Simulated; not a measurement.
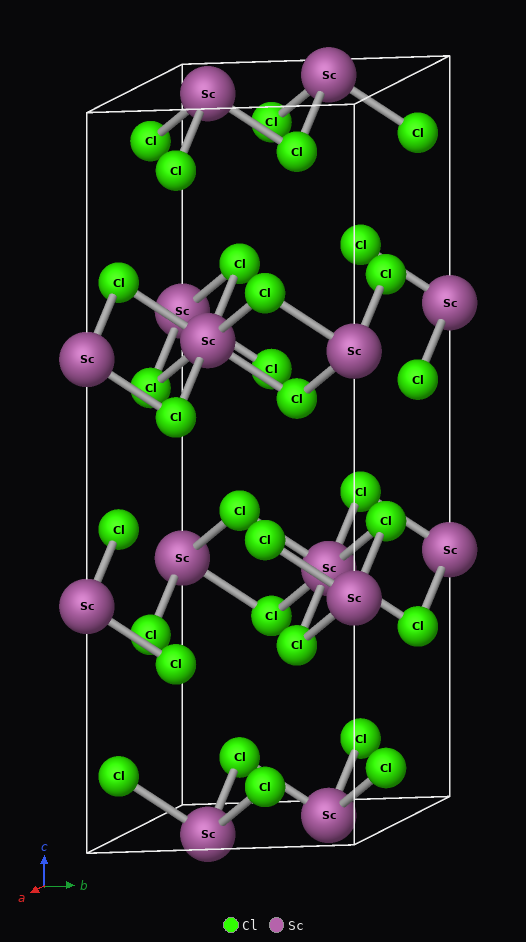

Drawn in the ball-and-stick manner and seen slightly off an axis. One conventional unit cell is framed, with atoms on its boundary repeated. Cell: a = 6.47 Å, b = 6.47 Å, c = 18.03 Å, α = 90.00°, β = 90.00°, γ = 120.00°.

Provenance: a structure as deposited in the Crystallography Open Database, scaled to 104.3 % of the listed volume; not relaxed. A calculation with the program used it as input.

Notes on the structure:

Composition: ScCl3. The structure has R-3 (No. 148) symmetry and a rhombohedral (trigonal R) lattice. Content of the cell: 6 Sc, 18 Cl (Z = 6). Cl is coordinated by two Sc in a bent arrangement at about 2.6 Å. About every Sc there are six Cl in an octahedral arrangement at about 2.6 Å. The bonds build ScCl3 layers parallel to (001).

Level of theory and settings: DFT, PAW plane waves, PBE, a 420 eV plane-wave basis, k-points about 0.23 Å⁻¹ apart, Methfessel-Paxton smearing of 0.037 eV, no spin polarisation.

Is the electronic structure metallic or gapped?

An insulator at this level, with a gap of 3.08 eV on the k-mesh.

What net charge does each kind of atom have (Bader)?

Sc +1.96 e; Cl -0.65 e.

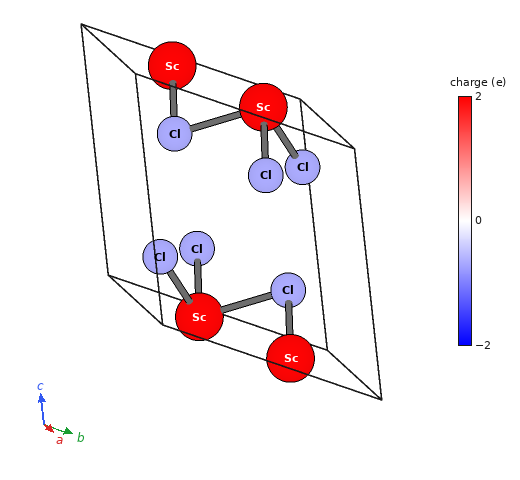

The atoms coloured by those charges. The run's cell of 8 atoms is drawn, so axes and origin can differ from the first picture.

Is the structure in equilibrium?

No. The largest force is 1.21 eV/Å, on Cl. The pressure is -4.4 GPa, so the cell would contract.

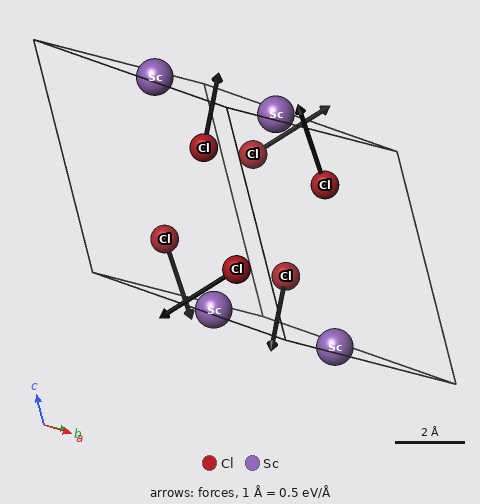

The forces as arrows. The run's cell of 8 atoms is drawn, so axes and origin can differ from the first picture.

The run behind this (8 atoms in its input) took 47 s on one thread (processor not recorded). The program was a development build.
